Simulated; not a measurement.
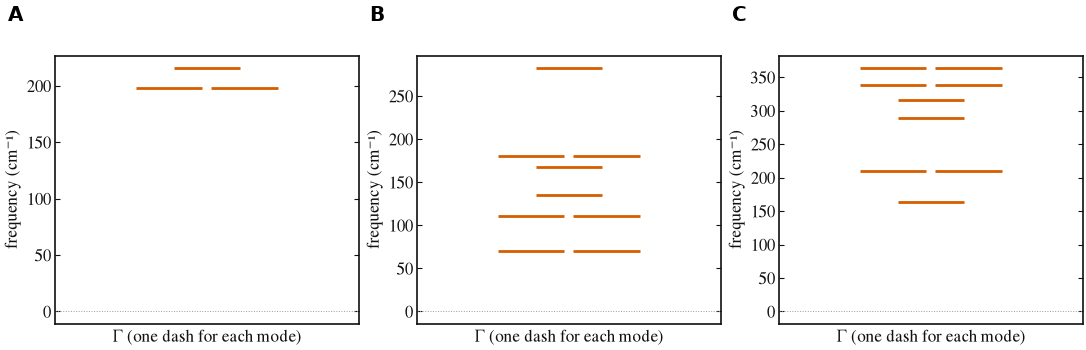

Each panel shows the zone-centre optical phonon frequencies (the three acoustic modes are left out) for one of these solids: TaAl₃, I4/mmm (No. 139), 15.2 Å³/atom; TiCd, P4/nmm (No. 129), 17.2 Å³/atom; TiRh, P4/mmm (No. 123), 13.8 Å³/atom.

Calculation: harmonic phonon frequencies at the zone centre with atoms at rest in the given cell, without the long-range term of polar modes, the three translations left out, imaginary frequencies are negative; plane waves with PAW datasets, Γ-centred k mesh. Level: LDA, no spin polarisation.

Question: Which panel belongs to which solid?

Answer: A is TiRh (modes from 198.3 to 215.6 cm⁻¹); B is TiCd (modes from 70.6 to 282.3 cm⁻¹); C is TaAl₃ (modes from 164.1 to 363.5 cm⁻¹).

For TaAl₃, limits of the calculation: metal sensitive to the k mesh.

For TiCd, limits of the calculation: metal sensitive to the k mesh.

For TiRh, limits of the calculation: metal sensitive to the k mesh.

Run times: 3 timed runs behind this (LDA phonon) needed 99 s to 7.8 min of wall time each, on one thread of AMD EPYC 9R45 (Zen 5) or Arm Neoverse V1. The hosts were shared, so the times are rough. The program was a development build.
